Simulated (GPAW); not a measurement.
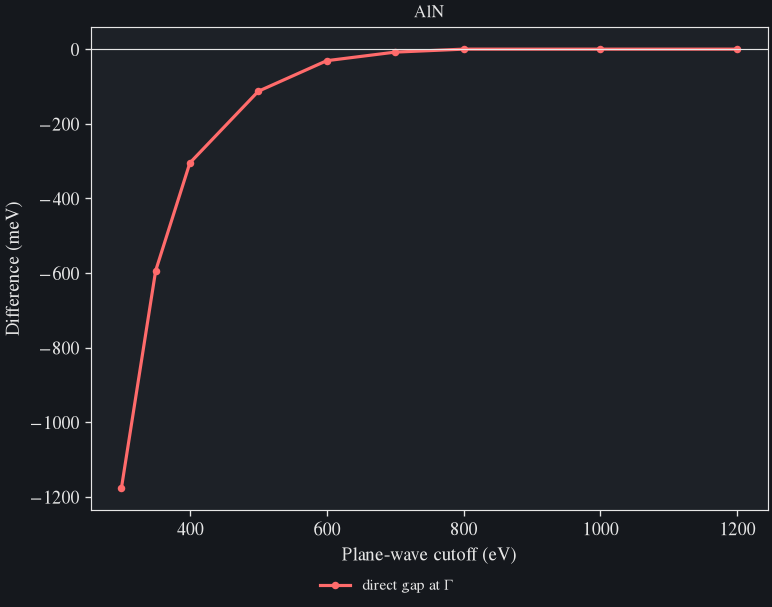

Gaps of AlN, space group P6_3/mmc, 4 atoms in the cell (a = 3.312 Å, c = 4.188 Å (hexagonal axes)) as the plane-wave cutoff is raised, all else fixed. The plot shows differences from the last run. Method: PBE, GPAW PAW data sets (gpaw-data 1.2.1), no spin polarisation, no spin-orbit coupling, 7×7×5 k mesh, Fermi-Dirac smearing of 0.05 eV (GPAW).

How well are these gaps converged with the plane-wave cutoff?

Answer. The direct gap at Γ starts −1176 meV from the last run and stays within 10 meV of it from 700 eV on.

```
plane-wave cutoff  direct gap at Γ (eV)
           300 eV                 2.090
           350 eV                 2.672
           400 eV                 2.961
           500 eV                 3.153
           600 eV                 3.235
           700 eV                 3.258
           800 eV                 3.266
          1000 eV                 3.266
          1200 eV                 3.266
```

LDA, GGA and most meta-GGA functionals understate gaps. The usual form of AlN is wurtzite.

Time and hardware: 9 timed runs behind this needed 7.4 to 45 s of wall time each (median 15 s), on one thread of Arm Neoverse V1. The hosts were shared with other jobs, which can slow a run.
